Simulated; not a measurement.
# NaGdSe2 (R-3m): notebook

The runs below take NaGdSe2 through single point, equation of state, with LDA.

Program: an electronic-structure code. These are calculated values, not measurements. Logs are shortened: lines on timing, memory, paths and dates and some standing lists are left out, and cuts for length are marked.

## (1) The structure

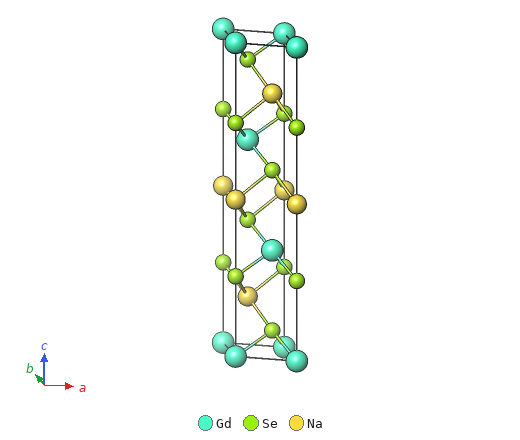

The structure, seen slightly off an axis (gadolinium teal, selenium green, sodium yellow).

The cell comes from a database or a generator and needn't be the stable form of this composition.

## (2) Single point, LDA, collinear spin, ferromagnetic start, 24.47 Å³/atom (volume scaled by 0.94)

Contents of input.yaml:

```yaml
crystal:
  lattice:
    - [2.0427836009, 1.1794016619, 6.7712374897]
    - [-2.0427836009, 1.1794016619, 6.7712374897]
    - [0.0, -2.3588033238, 6.7712374897]
  atoms:
    - { symbol: Gd, position: [0.0, 0.0, 0.0], spin: 7.0 }
    - { symbol: Se, position: [0.25546619, 0.25546619, 0.25546619] }
    - { symbol: Se, position: [0.74453381, 0.74453381, 0.74453381] }
    - { symbol: Na, position: [0.5, 0.5, 0.5] }
hamiltonian:
  xc: lda
  pseudopotentials: { kind: paw }
magnetization:
  spin_polarized: true
kpoints:
  mp_grid: { grid: [8, 8, 8] }
scf:
  occupations: { method: fermi_dirac, width: 0.05 }
output:
  forces: true
  stress: true
  eigenvalues: true
  write_density: true
  write_potential: true
  elf: true
  volumetric_format: npy
```

Potentials or basis: built-in PAW.

On the command line:

```console
> dft run input.yaml --threads 2 --pin off --max-ram 5632MiB --backend cpu --events-out ev --progress --plain --runs-dir out
```

What it wrote:

```text
Warning: RAYON_NUM_THREADS=2 ignored (pool sized by the plan → 2); use --threads N
basis.fft_grid_basis auto: the FFT boxes are laid along the combinations [[1, -1, 0], [0, 1, 0], [0, -1, 1]] of the cell's own vectors, 4.086, 7.170 and 4.086 Å long. The dense box has 30×48×30 points. Along the cell's own vectors, as sized, it would have 48×48×48, 2.56 times as many. Of the 12 symmetry operations that the crystal satisfies within crystal.symmetry.tolerance (time reversal apart; of a slab, those that keep its plane) the dense box along the cell's own vectors carries 12, and the one as laid loses 8 of those. basis.fft_grid_basis: typed keeps the cell's own vectors: state it where this run's energies or levels are differenced outside the engine with another run's, or held beside a run that keeps those vectors. Those combinations have planes normal to reciprocal vector 3, as the cell's own vectors have. Each planar average written beside output.write_density, output.write_potential has a row for each plane of the box: 30. The volumetric files lie along those combinations, not along the cell's own vectors: a cube or XSF file states them, and fields.json those of NumPy files.
Engine: dft, x86_64-unknown-linux-gnu
Pseudopotentials: kind: paw
Pseudopotential: Gd, paw, valence charge 18, recommended cutoff 420 eV (normal), Gd.paw
Pseudopotential: Se, paw, valence charge 16, recommended cutoff 420 eV (normal), Se.paw
Pseudopotential: Na, paw, valence charge 9, recommended cutoff 420 eV (normal), Na.paw
Functional definition: SPW92
  exchange = slater_x
  correlation = pw_c
Crystal: 4 atoms, lattice volume = 97.882 Å³
Basis set: ecut = 420 eV, 1901 PW (Γ), FFT grids on a1−a2, a2, −a2+a3
Bands: 40, of which v1, the nominal top of the filled ones, is band 30 counted from 1 (29 counted from 0)
Symmetry: 12 space group operations
Space group: R-3m (ITA 166), of the structure as read, at distance tolerance 4.6e-5 Å
Magnetic group: BNS 166.97 (UNI 1327), of the structure as read, at distance tolerance 4.6e-5 Å
k-points: 65 of 512
Non-local potential: Gd, projectors of the file, l = 0: 3, l = 1: 2, l = 2: 2, l = 3: 3
Non-local potential: Se, projectors of the file, l = 0: 2, l = 1: 2, l = 2: 3, l = 3: 1
Non-local potential: Na, projectors of the file, l = 0: 3, l = 1: 2, l = 2: 1
PAW form: soft (Blöchl's): semilocal exchange-correlation on the pseudo side does not see the compensation charge
PAW frozen core: Gd, regenerated for the run's functional, and the local potential with it (the file was generated under x = pbe(κ = 0.804, μ = 0.2195149727645171), c = pbe(β = 0.06672455060314922))
PAW frozen core: Se, regenerated for the run's functional, and the local potential with it (the file was generated under x = pbe(κ = 0.804, μ = 0.2195149727645171), c = pbe(β = 0.06672455060314922))
PAW frozen core: Na, regenerated for the run's functional, and the local potential with it (the file was generated under x = pbe(κ = 0.804, μ = 0.2195149727645171), c = pbe(β = 0.06672455060314922))
PAW one-centre angular grid: Gd, 590 points (default); XC on 64 Gauss nodes
PAW one-centre angular grid: Se, 590 points (default); XC on 64 Gauss nodes
PAW one-centre angular grid: Na, 110 points (default); XC on 64 Gauss nodes
Initial density: superposition of atomic densities (chi_scale 0.1, normalization cell, long waves kept (reshape's long-wave potential 0.02 eV rms))
Starting moments: Σ|m| = 7 μB on 1 of 4 sites
Initial wavefunctions: pseudopotential atomic-orbital guess
Functional: x = slater, c = lda
SCF iter   1: F=—  HF=-21369.552496 eV  |F-HF|=—  |Δ(HF+E_count)|=         —  Δρ=4.15e-2 (↑4.15e-2 ↓3.68e-2)  dr2=1.31e1  dr2_m=2.73e-2  M=6.817 μB ∫|m|=6.829 μB  β_m=0.30  ethr=3.10e-3  ⟨swp⟩=6.1  Hψ=21813  notcnv=0  defer=2
Mixer restart at iter 1: flushing history
preconditioner: auto → Kerker (q_TF=auto, 2.508 Å⁻¹)  [metal: Δε(μ)=0.056 eV  Ē_g=7.206 eV  σ=0.050 eV  W_gap=0.27  n_scr=28 (ndim 8)  ℏωp=18.0 eV  f_vac=0.000  D(μ)=2.17/eV (n_scr^D=16)]
spin=Collinear: Kerker preconditioning applied to the charge; magnetization (m = ρ↑ − ρ↓) channel mixes plain (no charge-response kernel on spin).
SCF iter   2: F=—  HF=-21367.860978 eV  |F-HF|=—  |Δ(HF+E_count)|=    1.69e0  Δρ=2.40e-2 (↑2.40e-2 ↓2.14e-2)  dr2=4.60e0  dr2_m=2.45e-2  M=6.917 μB ∫|m|=6.920 μB  β_m=0.42  ethr=3.10e-3  ⟨swp⟩=3.1  Hψ=9936  notcnv=0  defer=260
SCF iter   3: F=—  HF=-21366.812046 eV  |F-HF|=—  |Δ(HF+E_count)|=    1.05e0  Δρ=1.11e-2 (↑1.11e-2 ↓1.01e-2)  dr2=8.82e-1  dr2_m=2.00e-2  M=6.984 μB ∫|m|=6.988 μB  β_m=0.50  ethr=3.10e-3  ⟨swp⟩=3.3  Hψ=8585  notcnv=0  defer=282
SCF iter   4: F=—  HF=-21366.637975 eV  |F-HF|=—  |Δ(HF+E_count)|=   1.74e-1  Δρ=8.20e-3 (↑3.43e-3 ↓8.20e-3)  dr2=9.28e-2  dr2_m=1.45e-2  M=7.000 μB ∫|m|=7.003 μB  β_m=0.75  ethr=1.49e-3  ⟨swp⟩=3.1  Hψ=8564  notcnv=0  defer=288
SCF iter   5: F=—  HF=-21366.849481 eV  |F-HF|=—  |Δ(HF+E_count)|=   2.12e-1  Δρ=4.30e-3 (↑1.78e-3 ↓4.30e-3)  dr2=3.46e-2  dr2_m=5.33e-3  M=7.000 μB ∫|m|=7.016 μB  β_m=0.76  ethr=1.57e-4  ⟨swp⟩=2.9  Hψ=10557  notcnv=0  defer=288
SCF iter   6: F=—  HF=-21366.841609 eV  |F-HF|=—  |Δ(HF+E_count)|=   7.87e-3  Δρ=9.68e-4 (↑9.63e-4 ↓9.68e-4)  dr2=3.73e-3  dr2_m=5.00e-5  M=7.000 μB ∫|m|=7.043 μB  β_m=0.77  ethr=5.86e-5  ⟨swp⟩=2.5  Hψ=10656  notcnv=0  defer=283
SCF iter   7: F=—  HF=-21366.843707 eV  |F-HF|=—  |Δ(HF+E_count)|=   2.10e-3  Δρ=3.98e-4 (↑3.98e-4 ↓3.79e-4)  dr2=7.66e-4  dr2_m=1.79e-5  M=7.000 μB ∫|m|=7.032 μB  β_m=0.86  ethr=6.33e-6  ⟨swp⟩=2.0  Hψ=9370  notcnv=0  defer=283
SCF iter   8: F=—  HF=-21366.843624 eV  |F-HF|=—  |Δ(HF+E_count)|=   8.30e-5  Δρ=1.41e-4 (↑1.31e-4 ↓1.41e-4)  dr2=1.42e-4  dr2_m=3.95e-7  M=7.000 μB ∫|m|=7.030 μB  β_m=0.93  ethr=1.30e-6  ⟨swp⟩=2.5  Hψ=9068  notcnv=0  defer=283
SCF iter   9: F=—  HF=-21366.843594 eV  |F-HF|=—  |Δ(HF+E_count)|=   3.03e-5  Δρ=7.56e-5 (↑4.53e-5 ↓7.56e-5)  dr2=2.51e-5  dr2_m=1.07e-6  M=7.000 μB ∫|m|=7.030 μB  β_m=0.97  ethr=2.40e-7  ⟨swp⟩=2.0  Hψ=9025  notcnv=0  defer=283
SCF iter  10: F=—  HF=-21366.843602 eV  |F-HF|=—  |Δ(HF+E_count)|=   7.39e-6  Δρ=4.50e-5 (↑4.50e-5 ↓2.22e-5)  dr2=5.88e-6  dr2_m=2.16e-7  M=7.000 μB ∫|m|=7.030 μB  β_m=0.81  ethr=4.26e-8  ⟨swp⟩=2.1  Hψ=8682  notcnv=0  defer=283
SCF iter  11: F=—  HF=-21366.843597 eV  |F-HF|=—  |Δ(HF+E_count)|=   4.40e-6  Δρ=1.13e-5 (↑9.90e-6 ↓1.13e-5)  dr2=8.76e-7  dr2_m=1.62e-8  M=7.000 μB ∫|m|=7.030 μB  β_m=0.90  ethr=9.96e-9  ⟨swp⟩=2.1  Hψ=7367  notcnv=0  defer=283
SCF iter  12: F=—  HF=-21366.843597 eV  |F-HF|=—  |Δ(HF+E_count)|=   4.58e-8  Δρ=8.19e-6 (↑4.22e-6 ↓8.19e-6)  dr2=3.25e-7  dr2_m=6.64e-9  M=7.000 μB ∫|m|=7.030 μB  β_m=0.95  ethr=1.48e-9  ⟨swp⟩=2.0  Hψ=7540  notcnv=0  defer=283
SCF iter  13: F=-21366.843597 eV  HF=-21366.843597 eV  |F-HF|=1.33e-8  |Δ(HF+E_count)|=   7.07e-8  Δρ=1.89e-6 (↑1.38e-6 ↓1.89e-6)  dr2=1.83e-8  dr2_m=2.48e-10  M=7.000 μB ∫|m|=7.030 μB  ethr=1.69e-10  ⟨swp⟩=14.3  Hψ=36027  notcnv=0
SCF 1 converged in 13 iterations: F = -21366.843597 eV  dr2 = 1.83e-8
SCF converged after 13 iterations
Magnetization: 7.0000 μB (33.0000 up, 26.0000 down)
Absolute magnetization: 7.0298 μB (∫|ρ↑−ρ↓|, with the PAW one-centre terms)
Spin contamination: 0.0105 ħ² per cell (⟨S²⟩ above its minimum at these occupations)
Per-site moments (μB) at R_I (Å): [(6.884906202148809, 1.171525552855405), (-0.00042274910181471507, 1.1715255528554054), (-0.00042274910181484913, 1.171525552855405), (-0.0009285397072835794, 1.2249111390444098)]
Free energy (F): -21366.843597 eV
Harris-Foulkes:  -21366.843597 eV  (|F-HF|=1.33e-8)
Internal energy: -21366.843596 eV  (E = F + TS)
E sigma→0 (E₀):  -21366.843597 eV
Entropy (-TS):   -0.000001 eV (-0.000 meV/atom)
Fermi energy:    8.569885 eV
--- Per-component energies (eV) ---
  E_band       = -994.341763
  E_kinetic    = 766.832374
  E_local      = -8434.771705  (includes V_loc(G=0)·N_el)
  E_nonlocal   = -766.093347
  E_hartree    = 3831.997625
  E_xc         = -479.742548
  E_vxc        = -503.107789  (∫ρ·V_xc dr)
  E_paw        = -10144.250546  (= ΣΔE_a)
  E_vpaw       = 278.801856  (= ΣTr[D̂ρ^β])
  E_aug_tail   = -0.001215  (compensation charges beyond the density's cutoff)
  E_ewald      = -6146.668882
  E_core_change = 5.854648  (= ΣΔE_core)
  E_smearing   = -0.000001  (= −TS)
  E_closure    = 0.000000  (closes the sum)
  Σ components = -21366.843597   (vs F -21366.843597, Δ=0.00e0)
--- Forces (eV/Å), atoms counted from 1 ---
  atom   1  Gd    -0.00000000     0.00000000     0.00000000
  atom   2  Se    -0.00000000     0.00000000    -0.03678037
  atom   3  Se     0.00000000    -0.00000000     0.03678037
  atom   4  Na     0.00000000     0.00000000     0.00000000
  max |Σ_I F_I| component: 2.10e-30 eV/Å
--- Stress (GPa, compression-positive) ---
       -0.069265       0.000000       0.000000
        0.000000      -0.069265       0.000000
        0.000000       0.000000      -0.249523
  P = ⅓ Tr σ = -0.1294 GPa (-1.294 kbar)
--- Band table (eV; the first three rows and the last of 130) ---
  k-point 0 ↑: bands = ["-42.3351", "-38.3316", "-38.3316", "-38.3316", "-38.3316", "-38.3261", "-38.3260", "-38.3244", "-38.3244", "-38.3243", "-38.3243", "-36.0679", "-14.8535", "-14.8439", "-14.8439", "-13.6312", "-13.4670", "-13.4670", "-4.2865", "-3.3712", "4.1964", "4.3713", "4.3713", "4.3863", "4.4240", "4.4552", "4.4552", "4.4956", "6.0847", "6.0847", "7.9445", "8.0716", "8.0716", "10.6824", "10.6824", "11.0826", "11.1449", "12.7080", "13.3160", "13.3160"]
[... 3 lines left out ...]
```

Run time: 55 s. Hardware: 2 threads of Intel Xeon at 2.50GHz (Skylake/Cascade Lake), shared host; peak memory 0.69 GiB.

What came out:

| Item | Value |
| --- | --- |
| Free energy | -21366.8436 eV |
| Pressure | -0.1 GPa |
| Largest force | 0.037 eV/Å |
| Band gap on the k mesh | 1.22 eV, indirect (least direct gap 1.24 eV) |
| Net moment | 7.00 μB per cell |
| Absolute moment | 7.03 μB per cell |
| Site moments | Gd +6.88; Se -0.00; Na -0.00 μB |

Caveat: spin-orbit coupling is left out, which moves the levels of the heavy elements; without U or exact exchange the place of the open f shell is unreliable, which can spoil levels, moments and volumes.

## (3) Single point, LDA, collinear spin, ferromagnetic start, 24.99 Å³/atom (volume scaled by 0.96)

Edit input.yaml of step 2 so:

```diff
@@ -2,5 +2,5 @@
   lattice:
-    - [2.0427836009, 1.1794016619, 6.7712374897]
-    - [-2.0427836009, 1.1794016619, 6.7712374897]
-    - [0.0, -2.3588033238, 6.7712374897]
+    - [2.0571698749, 1.187707581, 6.8189238319]
+    - [-2.0571698749, 1.187707581, 6.8189238319]
+    - [0.0, -2.3754151621, 6.8189238319]
   atoms:
```

Potentials or basis: built-in PAW.

On the command line:

```console
> dft run input.yaml --threads 2 --pin off --max-ram 5632MiB --backend cpu --events-out ev --progress --plain --runs-dir out
```

It took 52 s on 2 threads of Intel Xeon at 2.50GHz (Skylake/Cascade Lake), shared host; peak memory 0.7 GiB.

The run converged. Its results:

```
Free energy            : -21366.8341 eV
Pressure               : -1.3 GPa
Largest force          : 0.081 eV/Å
Band gap on the k mesh : 1.19 eV, indirect (least direct gap 1.21 eV)
Net moment             : 7.00 μB per cell
Absolute moment        : 7.03 μB per cell
Site moments           : Gd +6.89; Se -0.00; Na -0.00 μB
```

Caveat: spin-orbit coupling is left out, which moves the levels of the heavy elements; without U or exact exchange the place of the open f shell is unreliable, which can spoil levels, moments and volumes.

## (4) Single point, LDA, collinear spin, ferromagnetic start, 25.51 Å³/atom (volume scaled by 0.98)

Edit input.yaml of step 3 so:

```diff
@@ -2,5 +2,5 @@
   lattice:
-    - [2.0571698749, 1.187707581, 6.8189238319]
-    - [-2.0571698749, 1.187707581, 6.8189238319]
-    - [0.0, -2.3754151621, 6.8189238319]
+    - [2.0713577017, 1.1958989266, 6.8659523789]
+    - [-2.0713577017, 1.1958989266, 6.8659523789]
+    - [0.0, -2.3917978534, 6.8659523789]
   atoms:
@@ -23,5 +23 @@
   eigenvalues: true
-  write_density: true
-  write_potential: true
-  elf: true
-  volumetric_format: npy
```

On the command line:

```console
> dft run input.yaml --threads 2 --pin off --max-ram 5632MiB --backend cpu --events-out ev --progress --plain --runs-dir out
```

It took 42 s on 2 threads of Intel Xeon at 2.50GHz (Skylake/Cascade Lake), shared host; peak memory 0.69 GiB.

The run converged. Its results:

```
Free energy            : -21366.8102 eV
Pressure               : -2.4 GPa
Largest force          : 0.191 eV/Å
Band gap on the k mesh : 1.16 eV, indirect (least direct gap 1.17 eV)
Net moment             : 7.00 μB per cell
Absolute moment        : 7.03 μB per cell
Site moments           : Gd +6.89; Se -0.00; Na -0.00 μB
```

Caveat: spin-orbit coupling is left out, which moves the levels of the heavy elements; without U or exact exchange the place of the open f shell is unreliable, which can spoil levels, moments and volumes.

## (5) Single point, LDA, collinear spin, ferromagnetic start, 26.03 Å³/atom

Edit input.yaml of step 4 so:

```diff
@@ -2,5 +2,5 @@
   lattice:
-    - [2.0713577017, 1.1958989266, 6.8659523789]
-    - [-2.0713577017, 1.1958989266, 6.8659523789]
-    - [0.0, -2.3917978534, 6.8659523789]
+    - [2.0853537864, 1.2039795699, 6.9123453563]
+    - [-2.0853537864, 1.2039795699, 6.9123453563]
+    - [0.0, -2.4079591399, 6.9123453563]
   atoms:
```

On the command line:

```console
> dft run input.yaml --threads 2 --pin off --max-ram 5632MiB --backend cpu --events-out ev --progress --plain --runs-dir out
```

Run time: 42 s. Hardware: 2 threads of Intel Xeon at 2.50GHz (Skylake/Cascade Lake), shared host; peak memory 0.7 GiB.

Results (log left out):

- Free energy: -21366.7734 eV
- Pressure: -3.3 GPa
- Largest force: 0.292 eV/Å
- Band gap on the k mesh: 1.13 eV, indirect (least direct gap 1.14 eV)
- Net moment: 7.00 μB per cell
- Absolute moment: 7.03 μB per cell
- Site moments: Gd +6.89; Se -0.00; Na -0.00 μB

Caveat: spin-orbit coupling is left out, which moves the levels of the heavy elements; without U or exact exchange the place of the open f shell is unreliable, which can spoil levels, moments and volumes.

## (6) Single point, LDA, collinear spin, ferromagnetic start, 26.55 Å³/atom (volume scaled by 1.02)

Edit input.yaml of step 5 so:

```diff
@@ -2,5 +2,5 @@
   lattice:
-    - [2.0853537864, 1.2039795699, 6.9123453563]
-    - [-2.0853537864, 1.2039795699, 6.9123453563]
-    - [0.0, -2.4079591399, 6.9123453563]
+    - [2.0991644789, 1.2119531769, 6.958123812]
+    - [-2.0991644789, 1.2119531769, 6.958123812]
+    - [0.0, -2.4239063539, 6.958123812]
   atoms:
@@ -23 +23,5 @@
   eigenvalues: true
+  write_density: true
+  write_potential: true
+  elf: true
+  volumetric_format: npy
```

Potentials or basis: built-in PAW.

On the command line:

```console
> dft run input.yaml --threads 2 --pin off --max-ram 5632MiB --backend cpu --events-out ev --progress --plain --runs-dir out
```

It took 53 s on 2 threads of Intel Xeon at 2.50GHz (Skylake/Cascade Lake), shared host; peak memory 0.71 GiB.

Results (log left out):

```
Free energy            : -21366.7250 eV
Pressure               : -4.1 GPa
Largest force          : 0.386 eV/Å
Band gap on the k mesh : 1.09 eV, indirect (least direct gap 1.10 eV)
Net moment             : 7.00 μB per cell
Absolute moment        : 7.03 μB per cell
Site moments           : Gd +6.90; Se +0.00; Na -0.00 μB
```

Caveat: spin-orbit coupling is left out, which moves the levels of the heavy elements; without U or exact exchange the place of the open f shell is unreliable, which can spoil levels, moments and volumes.

## (7) Single point, LDA, collinear spin, ferromagnetic start, 27.07 Å³/atom (volume scaled by 1.04)

Edit input.yaml of step 6 so:

```diff
@@ -2,5 +2,5 @@
   lattice:
-    - [2.0991644789, 1.2119531769, 6.958123812]
-    - [-2.0991644789, 1.2119531769, 6.958123812]
-    - [0.0, -2.4239063539, 6.958123812]
+    - [2.112795799, 1.2198232233, 7.0033077002]
+    - [-2.112795799, 1.2198232233, 7.0033077002]
+    - [0.0, -2.4396464466, 7.0033077002]
   atoms:
@@ -23,5 +23 @@
   eigenvalues: true
-  write_density: true
-  write_potential: true
-  elf: true
-  volumetric_format: npy
```

On the command line:

```console
> dft run input.yaml --threads 2 --pin off --max-ram 5632MiB --backend cpu --events-out ev --progress --plain --runs-dir out
```

Run time: 44 s. Hardware: 2 threads of Intel Xeon at 2.50GHz (Skylake/Cascade Lake), shared host; peak memory 0.71 GiB.

Results (log left out):

* Free energy: -21366.6662 eV
* Pressure: -4.9 GPa
* Largest force: 0.474 eV/Å
* Band gap on the k mesh: 1.06 eV, indirect (least direct gap 1.07 eV)
* Net moment: 7.00 μB per cell
* Absolute moment: 7.03 μB per cell
* Site moments: Gd +6.90; Se +0.00; Na -0.00 μB

Caveat: spin-orbit coupling is left out, which moves the levels of the heavy elements; without U or exact exchange the place of the open f shell is unreliable, which can spoil levels, moments and volumes.

## (8) Single point, LDA, collinear spin, ferromagnetic start, 27.59 Å³/atom (volume scaled by 1.06)

Edit input.yaml of step 7 so:

```diff
@@ -2,5 +2,5 @@
   lattice:
-    - [2.112795799, 1.2198232233, 7.0033077002]
-    - [-2.112795799, 1.2198232233, 7.0033077002]
-    - [0.0, -2.4396464466, 7.0033077002]
+    - [2.1262534599, 1.2275930074, 7.0479159583]
+    - [-2.1262534599, 1.2275930074, 7.0479159583]
+    - [0.0, -2.4551860149, 7.0479159583]
   atoms:
```

On the command line:

```console
> dft run input.yaml --threads 2 --pin off --max-ram 5632MiB --backend cpu --events-out ev --progress --plain --runs-dir out
```

Wall time 46 s (2 threads of Intel Xeon at 2.50GHz (Skylake/Cascade Lake), shared host); peak memory 0.71 GiB.

Results (log left out):

```
Free energy            : -21366.5982 eV
Pressure               : -5.6 GPa
Largest force          : 0.555 eV/Å
Band gap on the k mesh : 1.02 eV, indirect (least direct gap 1.03 eV)
Net moment             : 7.00 μB per cell
Absolute moment        : 7.02 μB per cell
Site moments           : Gd +6.90; Se +0.00; Na -0.00 μB
```

Caveat: spin-orbit coupling is left out, which moves the levels of the heavy elements; without U or exact exchange the place of the open f shell is unreliable, which can spoil levels, moments and volumes.

## (9) Equation of state, LDA, collinear spin, ferromagnetic start

Potentials or basis: built-in PAW.

No new run: the results of the series are fitted here.

What came out:

| Quantity | Value |
| --- | --- |
| Equilibrium volume | 24.42 Å³/atom (rough: see the caveat) |
| Bulk modulus at fixed shape and positions | 59 GPa (rough) |

Energy against volume, from the lowest point:
```csv
volume (Å³/atom),energy (meV/atom)
24.471,0.00
24.991,2.37
25.512,8.34
26.032,17.55
26.553,29.65
27.074,44.35
27.594,61.35
```

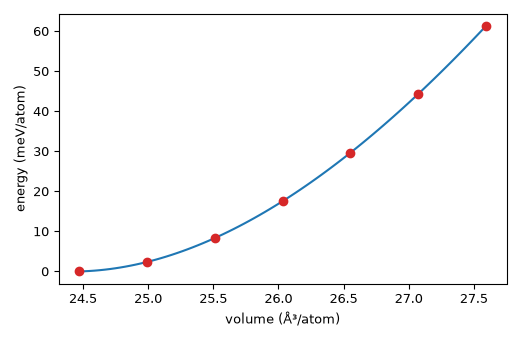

The points and the Birch-Murnaghan fit.

Caveat: the fit and the printed pressures may not fully agree, or the minimum may lie at the end of the range; the cell was scaled at fixed shape and fractional positions, which overstates the stiffness of a crystal with free parameters, most of all of layers and chains; spin-orbit coupling is left out, which moves the levels of the heavy elements; without U or exact exchange the place of the open f shell is unreliable, which can spoil levels, moments and volumes.
